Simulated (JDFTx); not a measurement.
**La$_{3}$In: geometry relaxation (part 1 of 2)**

- system: La$_{3}$In (4 atoms in the cell)
- method: Kohn-Sham DFT of a periodic cell, TPSS, SG15-PBE-1.2, no spin polarisation (JDFTx 1.7.0 (patched build))

The structure derives from an entry of the Crystallography Open Database.

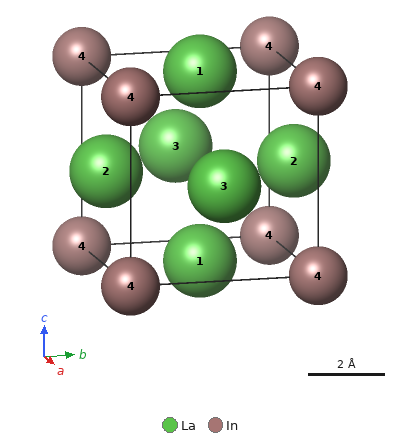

**Figure 1.** The structure as given in the input (spheres-only view of the cell of the calculation, seen slightly off an axis; atoms are numbered from 1 in the order of the input). An atom can appear more than once, as a periodic image.

## Input
```
lattice \
    5.1100000000     0.0000000000     0.0000000000 \
    0.0000000000     5.1100000000     0.0000000000 \
    0.0000000000     0.0000000000     5.1100000000
latt-scale 1.889726124626 1.889726124626 1.889726124626
coords-type Lattice
ion La     0.5000000000     0.5000000000     0.0000000000 1
ion La     0.5000000000     0.0000000000     0.5000000000 1
ion La     0.0000000000     0.5000000000     0.5000000000 1
ion In     0.0000000000     0.0000000000     0.0000000000 1

ion-species pseudo/La.upf
ion-species pseudo/In.upf
elec-cutoff 40 320
elec-ex-corr mgga-TPSS
kpoint-folding 1 1 1
elec-smearing Fermi 0.0018374661
elec-n-bands 31
electronic-SCF nIterations 100 energyDiffThreshold 1e-09
electronic-minimize nIterations 30 energyDiffThreshold 1e-7
forces-output-coords Cartesian
lattice-minimize nIterations 40 energyDiffThreshold 1e-6

dump-name run.$VAR
dump End Ecomponents EigStats BandEigs Kpoints Forces Stress
```

Command:
```bash
jdftx -c 1 -i La3In.in -o La3In.out
```

## Output
```
*************** JDFTx 1.7.0 (patched build) ***************

Input parsed successfully to the following command list (including defaults):
[... the input with its defaults ...]

---------- Setting up symmetries ----------

Found 48 point-group symmetries of the bravais lattice
Found 48 space-group symmetries with basis
Applied RMS atom displacement 0 bohrs to make symmetries exact.

---------- Initializing the Grid ----------
R =
[       9.6565            0            0  ]
[            0       9.6565            0  ]
[            0            0       9.6565  ]
unit cell volume = 900.449
G =
[   0.650669          0          0  ]
[          0   0.650669          0  ]
[          0          0   0.650669  ]
Minimum fftbox size, Smin = [  80  80  80  ]
Chosen fftbox size, S = [  80  80  80  ]

---------- Initializing tighter grid for wavefunction operations ----------
R =
[       9.6565            0            0  ]
[            0       9.6565            0  ]
[            0            0       9.6565  ]
unit cell volume = 900.449
G =
[   0.650669          0          0  ]
[          0   0.650669          0  ]
[          0          0   0.650669  ]
Minimum fftbox size, Smin = [  56  56  56  ]
Chosen fftbox size, S = [  56  56  56  ]

---------- Exchange Correlation functional ----------
Initalized TPSS mGGA exchange.
Initalized TPSS mGGA correlation.

---------- Setting up pseudopotentials ----------
Width of ionic core gaussian charges (only for fluid interactions / plotting) set to 0

Reading pseudopotential file 'pseudo/La.upf':
  'La' pseudopotential, 'PBE' functional
  Generated using ONCVPSP code by D. R. Hamann
  11 valence electrons, 0 orbitals, 8 projectors, 602 radial grid points, with lMax = 3
  Core radius for overlap checks: 2.50 bohrs.

Reading pseudopotential file 'pseudo/In.upf':
  'In' pseudopotential, 'PBE' functional
  Generated using ONCVPSP code by D. R. Hamann
  13 valence electrons, 0 orbitals, 6 projectors, 602 radial grid points, with lMax = 2
  Core radius for overlap checks: 2.64 bohrs.

Initialized 2 species with 4 total atoms.

Folded 1 k-points by 1x1x1 to 1 k-points.

---------- Setting up k-points, bands, fillings ----------
No reducable k-points.
Computing the number of bands and number of electrons
Calculating initial fillings.
nElectrons:  46.000000   nBands: 31   nStates: 1

----- Setting up reduced wavefunction bases (one per k-point) -----
average nbasis = 10827.000 , ideal nbasis = 10880.361

---------- Setting up ewald sum ----------
Optimum gaussian width for ewald sums = 3.057641 bohr.
Real space sum over 1331 unit cells with max indices [  5  5  5  ]
Reciprocal space sum over 2197 terms with max indices [  6  6  6  ]

---------- Allocating electronic variables ----------
Initializing wave functions:  (No orbitals for LCAO)  bandwidth-limited random numbers

--------- Lattice Minimization ---------

Setting the auxilliary hamiltonian equal to the subspace hamiltonian.

-------- Electronic minimization -----------
Will mix electronic and kinetic density at each iteration.
	FillingsUpdate:  mu: +0.775722764  nElectrons: 46.000000
	FillingsUpdate:  mu: +0.272743271  nElectrons: 46.000000
SCF: Cycle:  0   F: -131.045889025880143   dF: -2.485e+01   |Residual|: 5.510e+00   |deigs|: 1.078e+00
	FillingsUpdate:  mu: +0.316379348  nElectrons: 46.000000
SCF: Cycle:  1   F: -132.410144551538281   dF: -1.364e+00   |Residual|: 1.002e+01   |deigs|: 2.455e-01
	FillingsUpdate:  mu: +0.294589138  nElectrons: 46.000000
SCF: Cycle:  2   F: -126.012174860059702   dF: +6.398e+00   |Residual|: 1.475e+01   |deigs|: 2.823e-01
	FillingsUpdate:  mu: +0.579792179  nElectrons: 46.000000
SCF: Cycle:  3   F: -110.249255590480416   dF: +1.576e+01   |Residual|: 7.647e+00   |deigs|: 9.439e-01
	FillingsUpdate:  mu: +0.504455678  nElectrons: 46.000000
SCF: Cycle:  4   F: -137.842971596252227   dF: -2.759e+01   |Residual|: 3.478e+00   |deigs|: 1.175e-01
	FillingsUpdate:  mu: +0.428928385  nElectrons: 46.000000
SCF: Cycle:  5   F: -146.014379086034552   dF: -8.171e+00   |Residual|: 1.813e+00   |deigs|: 8.786e-02
	FillingsUpdate:  mu: +0.436182752  nElectrons: 46.000000
SCF: Cycle:  6   F: -147.619394932199128   dF: -1.605e+00   |Residual|: 2.683e+00   |deigs|: 1.232e-01
	FillingsUpdate:  mu: +0.451609986  nElectrons: 46.000000
SCF: Cycle:  7   F: -147.388178499770873   dF: +2.312e-01   |Residual|: 4.416e+00   |deigs|: 1.935e-01
	FillingsUpdate:  mu: +0.407755822  nElectrons: 46.000000
SCF: Cycle:  8   F: -147.069028869263974   dF: +3.191e-01   |Residual|: 8.389e-01   |deigs|: 2.465e-01
	FillingsUpdate:  mu: +0.582174675  nElectrons: 46.000000
SCF: Cycle:  9   F: -128.531525852439273   dF: +1.854e+01   |Residual|: 7.067e+00   |deigs|: 9.179e-02
	FillingsUpdate:  mu: +0.435835991  nElectrons: 46.000000
[... 80 further cycles ...]
SCF: Cycle: 90   F: -148.102042600605188   dF: -2.754e-09   |Residual|: 1.303e-06   |deigs|: 1.307e-05
	FillingsUpdate:  mu: +0.408251696  nElectrons: 46.000000
SCF: Cycle: 91   F: -148.102042603874565   dF: -3.269e-09   |Residual|: 1.178e-06   |deigs|: 1.271e-05
	FillingsUpdate:  mu: +0.408251696  nElectrons: 46.000000
SCF: Cycle: 92   F: -148.102042606000850   dF: -2.126e-09   |Residual|: 1.723e-06   |deigs|: 1.186e-05
	FillingsUpdate:  mu: +0.408251700  nElectrons: 46.000000
SCF: Cycle: 93   F: -148.102042607869976   dF: -1.869e-09   |Residual|: 2.303e-06   |deigs|: 1.136e-05
	FillingsUpdate:  mu: +0.408251698  nElectrons: 46.000000
SCF: Cycle: 94   F: -148.102042610076040   dF: -2.206e-09   |Residual|: 3.959e-06   |deigs|: 1.099e-05
	FillingsUpdate:  mu: +0.408251696  nElectrons: 46.000000
SCF: Cycle: 95   F: -148.102042611553060   dF: -1.477e-09   |Residual|: 5.800e-06   |deigs|: 1.069e-05
	FillingsUpdate:  mu: +0.408251709  nElectrons: 46.000000
SCF: Cycle: 96   F: -148.102042613270100   dF: -1.717e-09   |Residual|: 2.437e-06   |deigs|: 1.037e-05
	FillingsUpdate:  mu: +0.408251704  nElectrons: 46.000000
SCF: Cycle: 97   F: -148.102042614405008   dF: -1.135e-09   |Residual|: 4.669e-06   |deigs|: 1.008e-05
	FillingsUpdate:  mu: +0.408251703  nElectrons: 46.000000
SCF: Cycle: 98   F: -148.102042615767033   dF: -1.362e-09   |Residual|: 4.838e-06   |deigs|: 9.767e-06
	FillingsUpdate:  mu: +0.408251702  nElectrons: 46.000000
SCF: Cycle: 99   F: -148.102042616674822   dF: -9.078e-10   |Residual|: 7.169e-06   |deigs|: 9.463e-06
SCF: None of the convergence criteria satisfied after 100 iterations.

Setting wave functions to eigenvectors of Hamiltonian
# Lattice vectors:
R =
[       9.6565            0            0  ]
[            0       9.6565            0  ]
[            0            0       9.6565  ]
unit cell volume = 900.449

# Strain tensor in Cartesian coordinates:
[            0            0            0  ]
[            0            0            0  ]
[            0            0            0  ]

# Stress tensor in Cartesian coordinates [Eh/a0^3]:
[  0.000381665            0            0  ]
[            0  0.000381665            0  ]
[            0            0  0.000381665  ]

# Ionic positions in lattice coordinates:
ion La   0.500000000000000   0.500000000000000   0.000000000000000 1
ion La   0.500000000000000   0.000000000000000   0.500000000000000 1
ion La   0.000000000000000   0.500000000000000   0.500000000000000 1
ion In   0.000000000000000   0.000000000000000   0.000000000000000 1

# Forces in Cartesian coordinates:
force La   0.000000000000000  -0.000000000000000   0.000000000000000 1
force La  -0.000000000000000  -0.000000000000000  -0.000000000000000 1
force La  -0.000000000000000  -0.000000000000000   0.000000000000000 1
force In  -0.000000000000000  -0.000000000000000  -0.000000000000000 1

# Energy components:
   Eewald =     -125.9336322638929033
       EH =       22.8777626776084979
     Eloc =      -77.6556644157218301
      Enl =       -3.4868140672248131
      Exc =      -19.8280540265039136
       KE =       55.9346282334322638
-------------------------------------
     Etot =     -148.0917738623026594
       TS =        0.0102687543721643
-------------------------------------
        F =     -148.1020426166748223

LatticeMinimize: Iter:   0  F: -148.102042616674822  |grad|_K:  6.164e-02

-------- Electronic minimization -----------
Will mix electronic and kinetic density at each iteration.
	FillingsUpdate:  mu: +0.408251702  nElectrons: 46.000000
	FillingsUpdate:  mu: +0.414104524  nElectrons: 46.000000
SCF: Cycle:  0   F: -148.104215171789292   dF: -1.492e-03   |Residual|: 1.481e-01   |deigs|: 1.021e-04
	FillingsUpdate:  mu: +0.413830110  nElectrons: 46.000000
SCF: Cycle:  1   F: -148.104554493782814   dF: -3.393e-04   |Residual|: 7.181e-02   |deigs|: 4.602e-03
	FillingsUpdate:  mu: +0.412677723  nElectrons: 46.000000
[... 22 further cycles ...]
SCF: Cycle: 24   F: -148.105821364304859   dF: -7.261e-10   |Residual|: 2.957e-05   |deigs|: 5.446e-06
	FillingsUpdate:  mu: +0.413358992  nElectrons: 46.000000
SCF: Cycle: 25   F: -148.105821364966033   dF: -6.612e-10   |Residual|: 1.119e-05   |deigs|: 4.958e-06
SCF: Converged (|Delta E|<1.000000e-09 for 2 iters).

Setting wave functions to eigenvectors of Hamiltonian
LatticeMinimize: 	Wolfe criterion not satisfied: alpha: 1  (E-E0)/|gdotd0|: -0.994448  gdotd/gdotd0: 0.985119 (taking cubic step)

-------- Electronic minimization -----------
Will mix electronic and kinetic density at each iteration.
	FillingsUpdate:  mu: +0.413358992  nElectrons: 46.000000
	FillingsUpdate:  mu: +0.425078545  nElectrons: 46.000000
SCF: Cycle:  0   F: -148.108144194805874   dF: -7.410e-03   |Residual|: 2.979e-01   |deigs|: 3.942e-04
	FillingsUpdate:  mu: +0.424591633  nElectrons: 46.000000
SCF: Cycle:  1   F: -148.111526663524501   dF: -3.382e-03   |Residual|: 1.438e-01   |deigs|: 8.598e-03
	FillingsUpdate:  mu: +0.422882450  nElectrons: 46.000000
[... 27 further cycles ...]
SCF: Cycle: 29   F: -148.113216408522476   dF: -9.716e-10   |Residual|: 1.296e-05   |deigs|: 3.560e-06
	FillingsUpdate:  mu: +0.423739759  nElectrons: 46.000000
SCF: Cycle: 30   F: -148.113216409240920   dF: -7.184e-10   |Residual|: 1.728e-05   |deigs|: 3.473e-06
SCF: Converged (|Delta E|<1.000000e-09 for 2 iters).

Setting wave functions to eigenvectors of Hamiltonian
LatticeMinimize: 	Wolfe criterion not satisfied: alpha: 3  (E-E0)/|gdotd0|: -2.94059  gdotd/gdotd0: 0.953391 (taking cubic step)

-------- Electronic minimization -----------
Will mix electronic and kinetic density at each iteration.
	FillingsUpdate:  mu: +0.423739759  nElectrons: 46.000000
	FillingsUpdate:  mu: +0.447348114  nElectrons: 46.000000
SCF: Cycle:  0   F: -148.112292374583916   dF: -3.567e-02   |Residual|: 6.041e-01   |deigs|: 1.610e-03
	FillingsUpdate:  mu: +0.446345452  nElectrons: 46.000000
SCF: Cycle:  1   F: -148.123793524954209   dF: -1.150e-02   |Residual|: 2.935e-01   |deigs|: 1.452e-02
	FillingsUpdate:  mu: +0.444904525  nElectrons: 46.000000
[... 33 further cycles ...]
SCF: Cycle: 35   F: -148.127274507557104   dF: -6.053e-10   |Residual|: 1.363e-04   |deigs|: 1.158e-05
	FillingsUpdate:  mu: +0.445152550  nElectrons: 46.000000
SCF: Cycle: 36   F: -148.127274508114482   dF: -5.574e-10   |Residual|: 1.349e-04   |deigs|: 1.286e-05
SCF: Converged (|Delta E|<1.000000e-09 for 2 iters).

Setting wave functions to eigenvectors of Hamiltonian
# Lattice vectors:
R =
[      9.40921            0            0  ]
[            0      9.40921            0  ]
[            0            0      9.40921  ]
unit cell volume = 833.027

# Strain tensor in Cartesian coordinates:
[   -0.0256091            0            0  ]
[            0   -0.0256091            0  ]
[            0            0   -0.0256091  ]

# Stress tensor in Cartesian coordinates [Eh/a0^3]:
[  0.000363233            0            0  ]
[            0  0.000363233            0  ]
[            0            0  0.000363233  ]

# Ionic positions in lattice coordinates:
ion La   0.500000000000000   0.500000000000000   0.000000000000000 1
ion La   0.500000000000000   0.000000000000000   0.500000000000000 1
ion La   0.000000000000000   0.500000000000000   0.500000000000000 1
ion In   0.000000000000000   0.000000000000000   0.000000000000000 1

# Forces in Cartesian coordinates:
force La  -0.000000000000000  -0.000000000000000  -0.000000000000000 1
force La  -0.000000000000000  -0.000000000000000  -0.000000000000000 1
force La   0.000000000000000  -0.000000000000000  -0.000000000000000 1
force In  -0.000000000000000  -0.000000000000000  -0.000000000000000 1

# Energy components:
   Eewald =     -129.2434396977826623
       EH =       21.4365650569638930
     Eloc =      -72.9910765419053433
      Enl =       -3.5065908233042169
      Exc =      -19.9303489930219975
       KE =       56.1164449557408389
-------------------------------------
     Etot =     -148.1184460433094614
       TS =        0.0088284648050135
-------------------------------------
        F =     -148.1272745081144819

LatticeMinimize: Iter:   1  F: -148.127274508114482  |grad|_K:  5.427e-02  alpha:  7.000e+00  linmin: -1.000e+00

-------- Electronic minimization -----------
Will mix electronic and kinetic density at each iteration.
	FillingsUpdate:  mu: +0.445152550  nElectrons: 46.000000
	FillingsUpdate:  mu: +0.633581631  nElectrons: 46.000000
SCF: Cycle:  0   F: -147.428698912898227   dF: -2.097e+00   |Residual|: 5.105e+00   |deigs|: 8.193e-02
	FillingsUpdate:  mu: +0.619948823  nElectrons: 46.000000
SCF: Cycle:  1   F: -148.016898725408339   dF: -5.882e-01   |Residual|: 2.312e+00   |deigs|: 8.303e-02
	FillingsUpdate:  mu: +0.612179118  nElectrons: 46.000000
[... 33 further cycles ...]
SCF: Cycle: 35   F: -148.155933094772593   dF: -3.897e-10   |Residual|: 1.385e-05   |deigs|: 5.498e-05
	FillingsUpdate:  mu: +0.614665071  nElectrons: 46.000000
SCF: Cycle: 36   F: -148.155933095423819   dF: -6.512e-10   |Residual|: 8.898e-06   |deigs|: 1.297e-04
SCF: Converged (|Delta E|<1.000000e-09 for 2 iters).

Setting wave functions to eigenvectors of Hamiltonian
# Lattice vectors:
R =
[      8.45853            0            0  ]
[            0      8.45853            0  ]
[            0            0      8.45853  ]
unit cell volume = 605.181

# Strain tensor in Cartesian coordinates:
[    -0.124058            0            0  ]
[            0    -0.124058            0  ]
[            0            0    -0.124058  ]

# Stress tensor in Cartesian coordinates [Eh/a0^3]:
[ -0.000396696            0            0  ]
[            0 -0.000396696            0  ]
[            0            0 -0.000396696  ]

# Ionic positions in lattice coordinates:
ion La   0.500000000000000   0.500000000000000   0.000000000000000 1
ion La   0.500000000000000   0.000000000000000   0.500000000000000 1
ion La   0.000000000000000   0.500000000000000   0.500000000000000 1
ion In   0.000000000000000   0.000000000000000   0.000000000000000 1

# Forces in Cartesian coordinates:
force La   0.000000000000000  -0.000000000000000   0.000000000000000 1
force La  -0.000000000000000  -0.000000000000000   0.000000000000000 1
force La   0.000000000000000  -0.000000000000000   0.000000000000000 1
force In  -0.000000000000000  -0.000000000000000  -0.000000000000000 1

# Energy components:
   Eewald =     -143.7693638597756660
       EH =       16.0214281921632633
     Eloc =      -53.6576236933464017
      Enl =       -3.4624197587324907
      Exc =      -20.4475629421148746
       KE =       57.1666853779778918
-------------------------------------
     Etot =     -148.1488566838282850
       TS =        0.0070764115955242
-------------------------------------
        F =     -148.1559330954238192

LatticeMinimize: Iter:   2  F: -148.155933095423819  |grad|_K:  4.306e-02  alpha:  5.375e-01  linmin:  1.000e+00

-------- Electronic minimization -----------
Will mix electronic and kinetic density at each iteration.
	FillingsUpdate:  mu: +0.614665071  nElectrons: 46.000000
	FillingsUpdate:  mu: +0.530393103  nElectrons: 46.000000
SCF: Cycle:  0   F: -148.073412415061114   dF: -3.123e-01   |Residual|: 1.597e+00   |deigs|: 1.335e-02
	FillingsUpdate:  mu: +0.536461142  nElectrons: 46.000000
SCF: Cycle:  1   F: -148.141302375896004   dF: -6.789e-02   |Residual|: 8.226e-01   |deigs|: 3.757e-02
	FillingsUpdate:  mu: +0.541905454  nElectrons: 46.000000
[... 30 further cycles ...]
SCF: Cycle: 32   F: -148.166042695241714   dF: -1.632e-10   |Residual|: 1.018e-04   |deigs|: 3.288e-05
	FillingsUpdate:  mu: +0.540141836  nElectrons: 46.000000
SCF: Cycle: 33   F: -148.166042695774905   dF: -5.332e-10   |Residual|: 7.256e-05   |deigs|: 9.045e-05
SCF: Converged (|Delta E|<1.000000e-09 for 2 iters).

Setting wave functions to eigenvectors of Hamiltonian
# Lattice vectors:
R =
[       8.8381            0            0  ]
[            0       8.8381            0  ]
[            0            0       8.8381  ]
unit cell volume = 690.361

# Strain tensor in Cartesian coordinates:
[   -0.0847514            0            0  ]
[            0   -0.0847514            0  ]
[            0            0   -0.0847514  ]

# Stress tensor in Cartesian coordinates [Eh/a0^3]:
[  9.64105e-05            0            0  ]
[            0  9.64105e-05            0  ]
[            0            0  9.64105e-05  ]

# Ionic positions in lattice coordinates:
ion La   0.500000000000000   0.500000000000000  -0.000000000000000 1
ion La   0.500000000000000   0.000000000000000   0.500000000000000 1
ion La   0.000000000000000   0.500000000000000   0.500000000000000 1
ion In  -0.000000000000000  -0.000000000000000   0.000000000000000 1

# Forces in Cartesian coordinates:
force La  -0.000000000000000   0.000000000000000   0.000000000000000 1
force La   0.000000000000000  -0.000000000000000   0.000000000000000 1
force La   0.000000000000000   0.000000000000000  -0.000000000000000 1
force In  -0.000000000000000   0.000000000000000   0.000000000000000 1

# Energy components:
   Eewald =     -137.5949976789746643
       EH =       18.1611187171412958
     Eloc =      -61.6677944209246007
      Enl =       -3.5089790293286018
      Exc =      -20.2130896569985019
       KE =       56.6647236329145230
-------------------------------------
     Etot =     -148.1590184361705553
       TS =        0.0070242596043467
```
